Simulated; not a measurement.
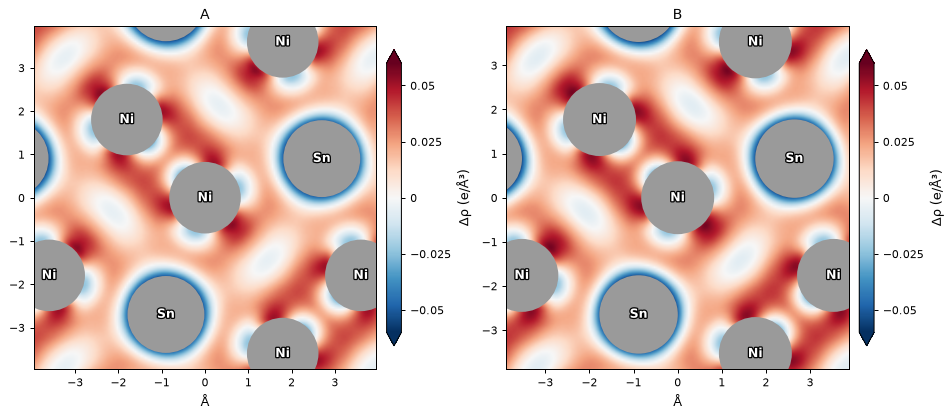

Hf2Ni2Sn: deformation density on the (001) plane of the conventional cell at two volumes, with the same fractional coordinates and one colour scale. Grey discs cover the cores. Panel A has 106 % of the volume of panel B.

Space group P4/mbm; computed without spin polarisation. The cell comes from a database of computed structures, not from a measurement.

All numbers below come from an electronic-structure code, DFT PBE, scalar-relativistic, plane waves, PAW.

How do bonds, bonding charge and pressure respond to this change of volume?

Answer. From B to A, Ni–Ni goes from 2.50 to 2.55 Å, and Δρ at its midpoint from +0.03 to +0.02 e/Å³.
From B to A, Ni–Sn goes from 2.79 to 2.84 Å, and Δρ at its midpoint from +0.02 to +0.019 e/Å³.
The pressure is 1.4 GPa in B and −6.3 GPa in A.
The rearranged charge is 0.20 e an atom in B and 0.21 e in A.

Run times: 70 s (base cell) and 76 s (scaled cell), on 2 threads of Arm Neoverse V2 (shared host).
